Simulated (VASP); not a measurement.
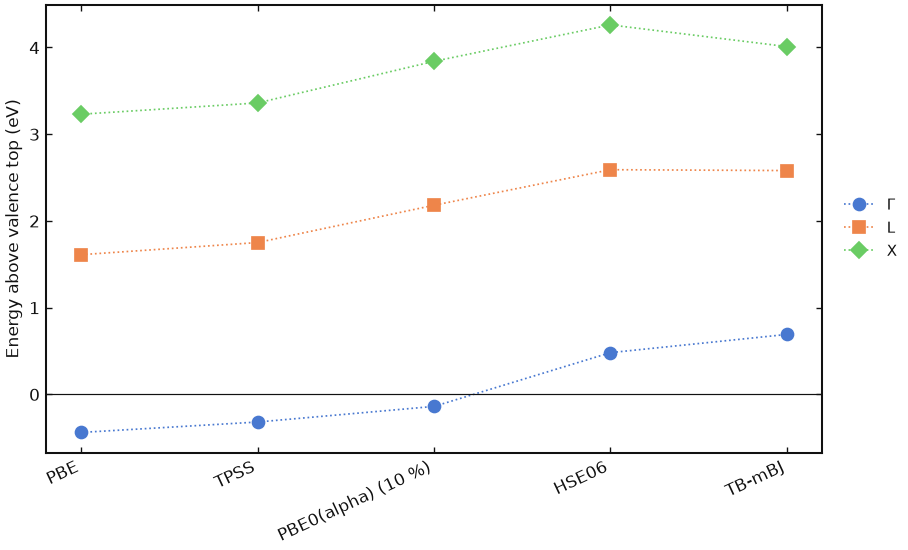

Lowest conduction level at each named k point, counted from the valence-band top at Γ, by several methods on one cell of zincblende HgS, space group F-43m, 2 atoms in the primitive cell; cubic a = 5.852 Å. All runs are without spin-orbit coupling and carry no moments. The cell is at 5 GPa in PBE. A negative value at Γ means that the s-like level, then filled, lies under the p-like triplet: the bands are inverted and there is no gap.

### Which methods leave a gap at Γ?

HSE06 (0.48 eV) and TB-mBJ (0.69 eV); under PBE, TPSS and PBE0(alpha) (10 %) the bands are inverted and the gap is closed.

### Does HSE06 shift these levels rigidly from PBE?

The shifts are +0.92 eV at Γ, +0.98 eV at L and +1.03 eV at X, and at points that aren't plotted +1.22 eV (W): over the named points that both runs hold, a spread of 0.30 eV on a mean of 1.04 eV, so one shift describes them only roughly.

### How do the methods rank at Γ?

From low to high: PBE −0.44, TPSS −0.32, PBE0(alpha) (10 %) −0.14, HSE06 0.48, TB-mBJ 0.69 eV.

| method | program | Γ (eV) | L (eV) | X (eV) |
| --- | --- | --- | --- | --- |
| PBE | VASP | −0.44 | 1.61 | 3.23 |
| TPSS | VASP | −0.32 | 1.75 | 3.36 |
| PBE0(alpha) (10 %) | VASP | −0.14 | 2.18 | 3.84 |
| HSE06 | VASP | 0.48 | 2.59 | 4.26 |
| TB-mBJ | VASP | 0.69 | 2.58 | 4.01 |

Settings. PBE: VASP PAW PBE potentials, release 64 (Hg, S), 8×8×8 k mesh, 520 eV cutoff, Fermi-Dirac smearing of 0.05 eV (VASP 6.6.1). TPSS: VASP PAW PBE potentials, release 64 (Hg, S), 8×8×8 k mesh, 520 eV cutoff, Fermi-Dirac smearing of 0.05 eV (VASP 6.6.1). PBE0(alpha) (10 %): VASP PAW PBE potentials, release 64 (Hg, S), 4×4×4 k mesh, 520 eV cutoff, Fermi-Dirac smearing of 0.05 eV (VASP 6.6.1). HSE06: VASP PAW PBE potentials, release 64 (Hg, S), 4×4×4 k mesh, 520 eV cutoff, Fermi-Dirac smearing of 0.05 eV (VASP 6.6.1). TB-mBJ: VASP PAW PBE potentials, release 64 (Hg, S), 8×8×8 k mesh, 520 eV cutoff, Fermi-Dirac smearing of 0.05 eV (VASP 6.6.1).

These are five of the 37 methods that were run on this cell. Runs that lie over 0.07 eV from the median of the programs for their method weren't drawn. Spin-orbit coupling is left out, which matters for Hg. The usual form of HgS is cinnabar. TPSS, PBE0(alpha) (10 %), HSE06 and TB-mBJ: the PAW data sets were made with another functional. PBE0(alpha) (10 %) and HSE06: the k mesh is coarse, so the values aren't converged, least of all with exact exchange. TB-mBJ: this is a model potential built to give gaps, with no total energy. Whether the bands of zincblende HgS are inverted is disputed; GW and measurements point to a positive gap.

Wall time of the runs with 2 atoms in the input: PBE single point, 13 s; PBE0(alpha) single point, 1.8 min; TPSS band structure, 3 min; TB-mBJ band structure, 4 min; HSE06 band structure, 21 min. They ran on one MPI rank of various AMD EPYC and Intel Xeon processors. Launch command: `mpirun -np 1 vasp_std > vasp.out`. This isn't a like-for-like benchmark. The hosts were shared with other jobs.
